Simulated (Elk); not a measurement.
## Density-of-states calculation of In₂Au

In₂Au (Fm-3m, 3 atoms in the cell), computed with DFT, PBE, all-electron APW+lo, core hole, Dirac cores, scalar-relativistic bands, no spin polarisation (Elk 11.2.3 (patched build)).

The structure derives from an entry of the Crystallography Open Database. It belongs to a series of runs on one base structure; here: hole of 0.5 electron in 2p3/2 of atom 3 (Au).

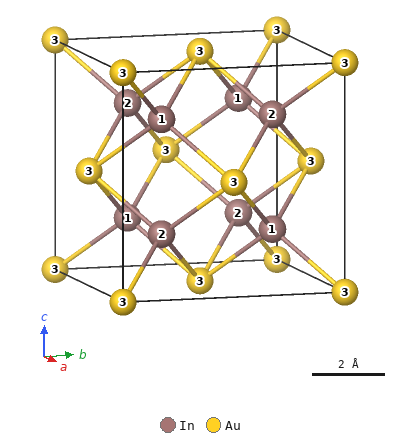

The input geometry (ball-and-stick view of the cell 4 times as large as that of the calculation, set on its symmetry axes, seen slightly off an axis; atoms are numbered from 1 in the order of the input).

## Results in brief

```json
{"quantity": "outcome", "value": "converged"}
{"quantity": "space group (tolerance 0.01 Å)", "value": "Fm-3m (225)"}
{"quantity": "total energy", "value": "−30596.611292 hartree"}
{"quantity": "Fermi energy", "value": "0.263349 hartree"}
{"quantity": "hardware", "value": "1 thread of Intel Xeon (Granite Rapids), 64 GiB of memory available, shared host"}
{"quantity": "wall time", "value": "31 s"}
{"quantity": "peak memory", "value": "0.07 GiB"}
```

Warnings of the run: core states of species 1 leak from the muffin-tin; core states of species 2 leak from the muffin-tin. Spin–orbit coupling is left out, which matters for Au.

## Input file (elk.in)
```
tasks
  0
  10

xctype
  20

rgkmax
  7.0

gmaxvr
  12.0

lmaxapw
  8

lmaxo
  6

lmaxi
  3

nrmtscf
  1.5

nempty
  10

epspot
  1e-06

epsengy
  1e-05

maxscl
  120

lradstp
  4

swidth
  0.003

sppath
  './'

avec
  0.00000000000 6.14349963116 6.14349963116
  6.14349963116 0.00000000000 6.14349963116
  6.14349963116 6.14349963116 0.00000000000

atoms
  2
  'In.in'
  2
  0.250000000000 0.250000000000 0.250000000000   0.000 0.000 0.000
  0.750000000000 0.750000000000 0.750000000000   0.000 0.000 0.000
  'Au_h1.in'
  1
  0.000000000000 0.000000000000 0.000000000000   0.000 0.000 0.000

ngridk
  7 7 7

wplot
  150 100 1
  -0.45 0.75
```

Run as:
```bash
OMP_NUM_THREADS=1 elk
```

## Standard output
```
┌─────────────────────────────────┐
│ Elk code version 11.2.3 started │
└─────────────────────────────────┘

Info(readinput): the functional depends on the density's gradient
 twice the muffin-tin radial points are taken where nrmtscf is not given

┌──────────────────┐
│ Current task : 0 │
└──────────────────┘

Warning(gndstate): core states of species 1 leak from the muffin-tin :   0.3351251867E-03

Warning(gndstate): core states of species 2 leak from the muffin-tin :   0.2176569666E-03

┌───────────────────┐
│ Current task : 10 │
└───────────────────┘

Info(writedos):
 Total density of states written to TDOS.OUT

 Partial density of states written to PDOS_Sss_Aaaaa.OUT
 for all species and atoms

 Spin-quantisation axis :    0.000000000       0.000000000       1.000000000

 Eigenvalues of a random matrix symmetrised with the site
 symmetries in the Yₗₘ basis written to ELMIREP.OUT for all
 species and atoms. Degenerate eigenvalues correspond to
 irreducible representations of each site symmetry group

 Interstitial density of states written to IDOS.OUT

 Fermi energy is at zero in plots

 DOS units are states/Hartree/unit cell

┌──────────────────┐
│ Elk code stopped │
└──────────────────┘
```

## INFO.OUT (set-up, first and last loops)
```
┌─────────────────────────┐
│ Elk code version 11.2.3 │
└─────────────────────────┘

All units are atomic (Hartree, Bohr, etc.)

┌─────────────────────────────────────────────────┐
│ Ground-state run starting from atomic densities │
└─────────────────────────────────────────────────┘

Lattice vectors :
   0.000000000       6.143499631       6.143499631
   6.143499631       0.000000000       6.143499631
   6.143499631       6.143499631       0.000000000

Reciprocal lattice vectors :
 -0.5113685753      0.5113685753      0.5113685753
  0.5113685753     -0.5113685753      0.5113685753
  0.5113685753      0.5113685753     -0.5113685753

Unit cell volume      :    463.7431474
Brillouin zone volume :   0.5348870702

Muffin-tin inner radius fraction :   0.1000000000E-01

Nuclei treated as point charges

Species : 1 (In)
 parameters loaded from : In.in
 name : indium
 nuclear charge    :   -49.00000000
 electronic charge :    49.00000000
 atomic mass :    209300.4102
 muffin-tin radius :    2.430000000
 number of radial points in muffin-tin :    897
 inner part over the whole radius :   0.9327841108E-02
 number on inner part of muffin-tin    :    641
 approximate nuclear radius :   0.8768807633E-04
 number of mesh points to nuclear radius :    337
 atomic positions (lattice), magnetic fields (Cartesian) :
  1 :   0.25000000  0.25000000  0.25000000    0.00000000  0.00000000  0.00000000
  2 :  -0.25000000 -0.25000000 -0.25000000    0.00000000  0.00000000  0.00000000

Species : 2 (Au_h1)
 parameters loaded from : Au_h1.in
 name : gold
 nuclear charge    :   -79.00000000
 electronic charge :    79.00000000
 atomic mass :    359048.0562
 muffin-tin radius :    2.620000000
 number of radial points in muffin-tin :   1049
 inner part over the whole radius :   0.9597143737E-02
 number on inner part of muffin-tin    :    757
 approximate nuclear radius :   0.1033733540E-03
 number of mesh points to nuclear radius :    412
 atomic positions (lattice), magnetic fields (Cartesian) :
  1 :   0.00000000  0.00000000  0.00000000    0.00000000  0.00000000  0.00000000

Total number of atoms per unit cell :    3
Total muffin-tin volume :    195.5433747
 ratio of muffin-tin to unit cell volume :   0.4216631032

Spin treatment :
 spin-unpolarised

Number of Bravais lattice symmetries :   48
Number of crystal symmetries         :   48
Crystal has inversion symmetry
Real symmetric eigensolver will be used

k-point grid :      7     7     7
k-point offset :    0.000000000       0.000000000       0.000000000
k-point set is reduced with full crystal symmetry group
Total number of k-points :       20

Muffin-tin radius times maximum |G+k| :    7.000000000
 using average radius
Maximum |G+k| for APW functions       :    2.807486631
Maximum (1/2)|G+k|²                   :    3.940990592
Maximum |G| for potential and density :    12.00000000
Constant for pseudocharge density :    8
 order of it for each species :   15  15
 order of it for pair densities of each species (exact exchange by exxq0 0: 15) :    9  11
Radial integration step length :    4

G-vector grid sizes :     35    35    35
Number of G-vectors :    13539

Maximum angular momentum used for
 APW functions            :    8
 outer part of muffin-tin :    6
 inner part of muffin-tin :    3

Total nuclear charge    :   -177.0000000
Total core charge       :    107.5000000
Total valence charge    :    69.50000000
Total excess charge     :    0.000000000
Total electronic charge :    177.0000000

Effective Wigner radius, rₛ :   0.8552082397

Number of empty states         :     30
Total number of valence states :     66
Total number of core states    :    108

Third-order local-orbitals added for an l without core states : T
Total number of local-orbitals :     72

Exchange-correlation functional :     20     0     0
 Perdew-Burke-Ernzerhof, Phys. Rev. Lett. 77, 3865 (1996)
 gradient requirement :    1
 generalised gradient approximation (GGA)

Smearing type :    3
 Fermi-Dirac
Smearing width :   0.3000000000E-02
Effective electronic temperature (K) :    947.3250744

Mixing type :    3
 Broyden mixing, J. Phys. A: Math. Gen. 17, L317 (1984)

Kohn-Sham potential initialised from atomic data

┌──────────────────────────────┐
│ Self-consistent loop started │
└──────────────────────────────┘

┌─────────────────┐
│ Loop number : 1 │
└─────────────────┘

Energies :
 Fermi                       :     0.15613299317414
 sum of occupied eigenvalues :     -18685.163495114
 electron kinetic            :      34021.111656463
 core electron kinetic       :      32692.925475202
 Coulomb                     :     -63937.780852174
 Coulomb potential           :     -51825.763811450
 nuclear-nuclear             :     -2778.5753182970
 electron-nuclear            :     -70555.646114751
 Hartree                     :      9396.4405808742
 Madelung                    :     -38024.898946449
 xc potential                :     -880.51134012761
 exchange                    :     -670.34704548013
 correlation                 :     -10.153848471078
 electron entropic           :    -0.44751721857494E-03
 total energy                :     -30597.170537179

Charges :
 core                        :    107.5000000
 valence                     :    69.50000000
 interstitial                :    5.397111938
 muffin-tins (core leakage)
  species : 1 (In)
   atom 1                    :    46.99740412     (  0.3459220242E-03)
   atom 2                    :    46.99740412     (  0.3459220242E-03)
  species : 2 (Au_h1)
   atom 1                    :    77.60807982     (  0.2382522420E-03)
 total in muffin-tins        :    171.6028881
 total calculated charge     :    176.9985776
 total charge                :    177.0000000
 error                       :   0.1422370111E-02

┌─────────────────┐
│ Loop number : 2 │
└─────────────────┘

Energies :
 Fermi                       :     0.15688041585031
 sum of occupied eigenvalues :     -18685.235660553
 electron kinetic            :      34020.951944303
 core electron kinetic       :      32692.703991767
 Coulomb                     :     -63938.059033371
 Coulomb potential           :     -51825.424327625
 nuclear-nuclear             :     -2778.5753182970
 electron-nuclear            :     -70556.546438645
 Hartree                     :      9397.0627235703
 Madelung                    :     -38025.346869559
 xc potential                :     -880.76327723204
 exchange                    :     -670.36234098539
 correlation                 :     -10.153966502461
 electron entropic           :    -0.45510041037770E-03
 total energy                :     -30597.623851656

Charges :
 core                        :    107.5000000
 valence                     :    69.50000000
 interstitial                :    5.389839439
 muffin-tins (core leakage)
  species : 1 (In)
   atom 1                    :    46.99647219     (  0.3457649809E-03)
   atom 2                    :    46.99647219     (  0.3457649809E-03)
  species : 2 (Au_h1)
   atom 1                    :    77.61721619     (  0.2376750501E-03)
 total in muffin-tins        :    171.6101606
 total calculated charge     :    176.9985789
 total charge                :    177.0000000
 error                       :   0.1421138777E-02

RMS change in Kohn-Sham potential (target) :   0.1890414929     (  0.1000000000E-05)
Absolute change in total energy (target)   :   0.4533144773     (  0.1000000000E-04)

[... loops left out ...]

┌──────────────────┐
│ Loop number : 17 │
└──────────────────┘

Energies :
 Fermi                       :     0.26334882317543
 sum of occupied eigenvalues :     -18673.123159602
 electron kinetic            :      34030.069036905
 core electron kinetic       :      32692.784307807
 Coulomb                     :     -63945.656746753
 Coulomb potential           :     -51813.192170218
 nuclear-nuclear             :     -2778.5753182970
 electron-nuclear            :     -70584.057261787
 Hartree                     :      9416.9758333307
 Madelung                    :     -38039.060661644
 xc potential                :     -890.00002628908
 exchange                    :     -670.86527759290
 correlation                 :     -10.157471253071
 electron entropic           :    -0.83269617969470E-03
 total energy                :     -30596.611291390

Charges :
 core                        :    107.5000000
 valence                     :    69.50000000
 interstitial                :    5.116878519
 muffin-tins (core leakage)
  species : 1 (In)
   atom 1                    :    47.00635242     (  0.3351251897E-03)
   atom 2                    :    47.00635242     (  0.3351251897E-03)
  species : 2 (Au_h1)
   atom 1                    :    77.87041665     (  0.2176569639E-03)
 total in muffin-tins        :    171.8831215
 total calculated charge     :    176.9986125
 total charge                :    177.0000000
 error                       :   0.1387538533E-02

RMS change in Kohn-Sham potential (target) :   0.1198349259E-07 (  0.1000000000E-05)
Absolute change in total energy (target)   :   0.3718105290E-05 (  0.1000000000E-04)

Convergence targets achieved

┌──────────────────┐
│ Loop number : 18 │
└──────────────────┘

Energies :
 Fermi                       :     0.26334881989833
 sum of occupied eigenvalues :     -18673.123160094
 electron kinetic            :      34030.069036458
 core electron kinetic       :      32692.784307331
 Coulomb                     :     -63945.656746737
 Coulomb potential           :     -51813.192170264
 nuclear-nuclear             :     -2778.5753182970
 electron-nuclear            :     -70584.057261702
 Hartree                     :      9416.9758332615
 Madelung                    :     -38039.060661605
 xc potential                :     -890.00002628809
 exchange                    :     -670.86527759087
 correlation                 :     -10.157471252842
 electron entropic           :    -0.83269618326036E-03
 total energy                :     -30596.611291819

Charges :
 core                        :    107.5000000
 valence                     :    69.50000000
 interstitial                :    5.116878514
 muffin-tins (core leakage)
  species : 1 (In)
   atom 1                    :    47.00635241     (  0.3351251867E-03)
   atom 2                    :    47.00635241     (  0.3351251867E-03)
  species : 2 (Au_h1)
   atom 1                    :    77.87041667     (  0.2176569666E-03)
 total in muffin-tins        :    171.8831215
 total calculated charge     :    176.9986125
 total charge                :    177.0000000
 error                       :   0.1387538551E-02

┌──────────────────────────────┐
│ Self-consistent loop stopped │
└──────────────────────────────┘

Warning : core states of species 1 leak from the muffin-tin :   0.3351251867E-03

Warning : core states of species 2 leak from the muffin-tin :   0.2176569666E-03

Wrote STATE.OUT
```

## File EVALCORE.OUT
```
Species :    1 (In), atom :    1
 n =  1, l =  0, k =  1 :   -1018.919080
 n =  2, l =  0, k =  1 :   -152.1756840
 n =  2, l =  1, k =  1 :   -141.8818656
 n =  2, l =  1, k =  2 :   -134.1318424
 n =  3, l =  0, k =  1 :   -28.54759848
 n =  3, l =  1, k =  1 :   -24.39425056
 n =  3, l =  1, k =  2 :   -22.99429060
 n =  3, l =  2, k =  2 :   -15.65101790
 n =  3, l =  2, k =  3 :   -15.36418492
 n =  4, l =  0, k =  1 :   -3.985662086

Species :    1 (In), atom :    2
 n =  1, l =  0, k =  1 :   -1018.919080
 n =  2, l =  0, k =  1 :   -152.1756840
 n =  2, l =  1, k =  1 :   -141.8818656
 n =  2, l =  1, k =  2 :   -134.1318424
 n =  3, l =  0, k =  1 :   -28.54759848
 n =  3, l =  1, k =  1 :   -24.39425056
 n =  3, l =  1, k =  2 :   -22.99429060
 n =  3, l =  2, k =  2 :   -15.65101790
 n =  3, l =  2, k =  3 :   -15.36418492
 n =  4, l =  0, k =  1 :   -3.985662086

Species :    2 (Au_h1), atom :    1
 n =  1, l =  0, k =  1 :   -2970.244369
 n =  2, l =  0, k =  1 :   -526.2941292
 n =  2, l =  1, k =  1 :   -505.3479712
 n =  2, l =  1, k =  2 :   -437.5007014
 n =  3, l =  0, k =  1 :   -124.4935120
 n =  3, l =  1, k =  1 :   -114.9839986
 n =  3, l =  1, k =  2 :   -99.91477340
 n =  3, l =  2, k =  2 :   -84.14243409
 n =  3, l =  2, k =  3 :   -80.86655429
 n =  4, l =  0, k =  1 :   -26.92649715
 n =  4, l =  1, k =  1 :   -22.82417458
 n =  4, l =  1, k =  2 :   -19.19802612
 n =  4, l =  2, k =  2 :   -12.46405917
 n =  4, l =  2, k =  3 :   -11.77981518
 n =  5, l =  0, k =  1 :   -3.780533821
```

## File LINENGY.OUT
```
Species : 1 (In), atom : 1
 APW functions :
  l = 0, energy derivative = 0 :   0.1500000000
  l = 1, energy derivative = 0 :   0.1500000000
  l = 2, energy derivative = 0 :   0.1500000000
  l = 3, energy derivative = 0 :   0.1500000000
  l = 4, energy derivative = 0 :   0.1500000000
  l = 5, energy derivative = 0 :   0.1500000000
  l = 6, energy derivative = 0 :   0.1500000000
  l = 7, energy derivative = 0 :   0.1500000000
  l = 8, energy derivative = 0 :   0.1500000000
 local-orbital functions :
  l.o. = 1, l = 0, energy derivative = 0 :   0.1500000000
  l.o. = 1, l = 0, energy derivative = 1 :   0.1500000000
  l.o. = 2, l = 1, energy derivative = 0 :   0.1500000000
  l.o. = 2, l = 1, energy derivative = 1 :   0.1500000000
  l.o. = 3, l = 2, energy derivative = 0 :   0.1500000000
  l.o. = 3, l = 2, energy derivative = 1 :   0.1500000000
  l.o. = 4, l = 1, energy derivative = 0 :   0.1500000000
  l.o. = 4, l = 1, energy derivative = 0 :   -2.459770911
  l.o. = 5, l = 2, energy derivative = 0 :   0.1500000000
  l.o. = 5, l = 2, energy derivative = 0 :  -0.2660770972

Species : 1 (In), atom : 2
 APW functions :
  l = 0, energy derivative = 0 :   0.1500000000
  l = 1, energy derivative = 0 :   0.1500000000
  l = 2, energy derivative = 0 :   0.1500000000
  l = 3, energy derivative = 0 :   0.1500000000
  l = 4, energy derivative = 0 :   0.1500000000
  l = 5, energy derivative = 0 :   0.1500000000
  l = 6, energy derivative = 0 :   0.1500000000
  l = 7, energy derivative = 0 :   0.1500000000
  l = 8, energy derivative = 0 :   0.1500000000
 local-orbital functions :
  l.o. = 1, l = 0, energy derivative = 0 :   0.1500000000
  l.o. = 1, l = 0, energy derivative = 1 :   0.1500000000
  l.o. = 2, l = 1, energy derivative = 0 :   0.1500000000
  l.o. = 2, l = 1, energy derivative = 1 :   0.1500000000
  l.o. = 3, l = 2, energy derivative = 0 :   0.1500000000
  l.o. = 3, l = 2, energy derivative = 1 :   0.1500000000
  l.o. = 4, l = 1, energy derivative = 0 :   0.1500000000
  l.o. = 4, l = 1, energy derivative = 0 :   -2.459770911
  l.o. = 5, l = 2, energy derivative = 0 :   0.1500000000
  l.o. = 5, l = 2, energy derivative = 0 :  -0.2660770972

Species : 2 (Au_h1), atom : 1
 APW functions :
  l = 0, energy derivative = 0 :   0.1500000000
  l = 1, energy derivative = 0 :   0.1500000000
  l = 2, energy derivative = 0 :   0.1500000000
  l = 3, energy derivative = 0 :   0.1500000000
  l = 4, energy derivative = 0 :   0.1500000000
  l = 5, energy derivative = 0 :   0.1500000000
  l = 6, energy derivative = 0 :   0.1500000000
  l = 7, energy derivative = 0 :   0.1500000000
  l = 8, energy derivative = 0 :   0.1500000000
 local-orbital functions :
  l.o. = 1, l = 0, energy derivative = 0 :   0.1500000000
  l.o. = 1, l = 0, energy derivative = 1 :   0.1500000000
  l.o. = 2, l = 1, energy derivative = 0 :   0.1500000000
  l.o. = 2, l = 1, energy derivative = 1 :   0.1500000000
  l.o. = 3, l = 2, energy derivative = 0 :   0.1500000000
  l.o. = 3, l = 2, energy derivative = 1 :   0.1500000000
  l.o. = 4, l = 3, energy derivative = 0 :   0.1500000000
  l.o. = 4, l = 3, energy derivative = 1 :   0.1500000000
  l.o. = 5, l = 3, energy derivative = 0 :   0.1500000000
  l.o. = 5, l = 3, energy derivative = 0 :   -2.947959663
  l.o. = 6, l = 1, energy derivative = 0 :   0.1500000000
  l.o. = 6, l = 1, energy derivative = 0 :   -1.966912575
  l.o. = 7, l = 2, energy derivative = 0 :   0.1500000000
  l.o. = 7, l = 2, energy derivative = 0 :   0.5942824498E-01
  l.o. = 8, l = 3, energy derivative = 0 :   0.1500000000
  l.o. = 8, l = 3, energy derivative = 1 :   0.1500000000
  l.o. = 8, l = 3, energy derivative = 2 :   0.1500000000
```

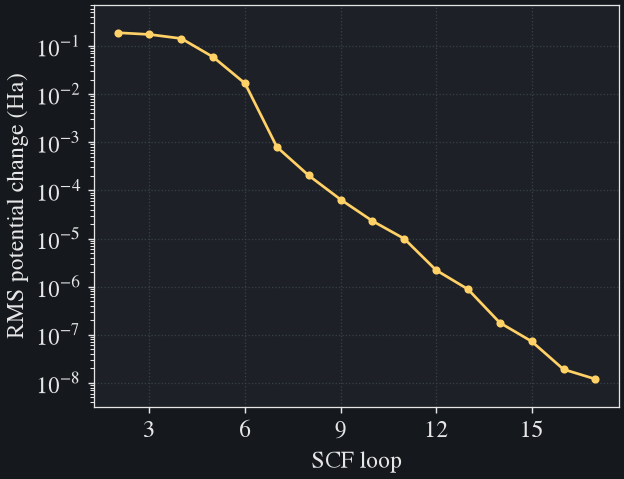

Convergence of the self-consistent field: RMS potential change against the SCF loop. The residual falls at every step.

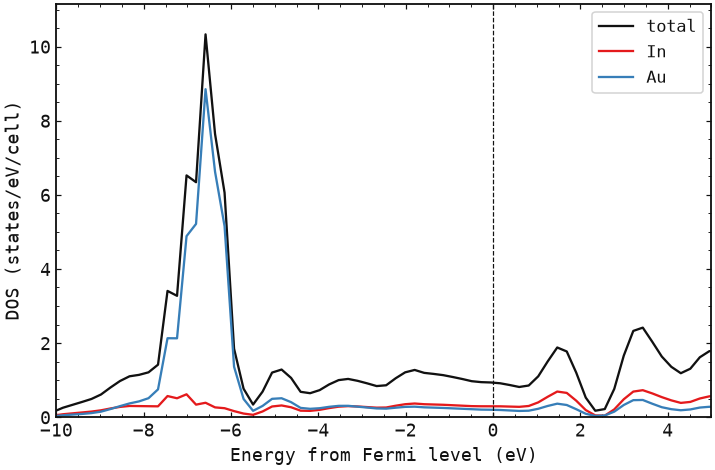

Density of states (resolved by atom and angular momentum inside the muffin-tin spheres), with energies from the Fermi level.
